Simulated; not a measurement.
Input

```
crystal:
  lattice:
    - [0.0, 2.2560481279, 2.5470783364]
    - [2.2560481279, 0.0, 2.5470783364]
    - [2.2560481279, 2.2560481279, 0.0]
  atoms:
    - { symbol: Zr, position: [0.0, 0.0, 0.0] }
    - { symbol: B, position: [0.5, 0.5, 0.5] }
basis:
  ecutwfc: 520.0
kpoints:
  mp_grid: { grid: [18, 18, 18] }
hamiltonian:
  xc: lda
scf:
  occupations: { method: gaussian, width: 0.15 }
output:
  forces: true
  stress: true
  eigenvalues: true
  write_density: true
  write_potential: true
  elf: true
  volumetric_format: npy
```

Run with:

```sh
dft run input.yaml --threads 1 --pin off --max-ram 2048MiB --backend cpu --events-out ev --progress --plain --runs-dir out
```

Below, planes, directions and counts refer to the conventional cell (a = 3.19 Å, b = 3.19 Å, c = 5.09 Å, α = 90.00°, β = 90.00°, γ = 90.00°).

Space group I4/mmm; computed pressure about 21 GPa in this cell; computed without spin polarisation.

Method: DFT LDA, scalar-relativistic, plane waves, PAW.

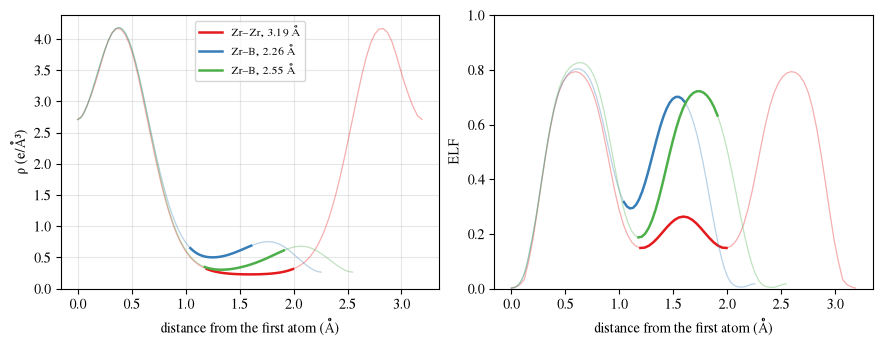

ZrB. Valence pseudo-density and electron localisation function along straight lines between neighbouring atoms. Thin, pale parts lie inside the atomic spheres.

Core electrons are frozen (PAW), and the valence fields are smoothed inside the atomic spheres.

**Compare the contacts.**

Zr–Zr (3.19 Å): ρ at the midpoint is about 0.23 e/Å³; the ELF is about 0.25 at the midpoint (no localised pair shows between them).
Zr–B (2.26 Å): ρ is about 0.54 e/Å³ halfway; the ELF peaks at about 0.70 in the valence shell of B, 0.7 Å from its nucleus, and drops to about 0.30 between the two atoms.
Zr–B (2.55 Å): the density is about 0.31 e/Å³ at the midpoint; the ELF peaks at about 0.70 in the valence shell of B, 0.8 Å from its nucleus, and is about 0.20 at the midpoint.

The LDA single point behind this (2 atoms in its input) needed 15 s on one thread of Arm Neoverse V1, with a peak memory of 0.45 GiB. The host was shared, and the program was a development build.
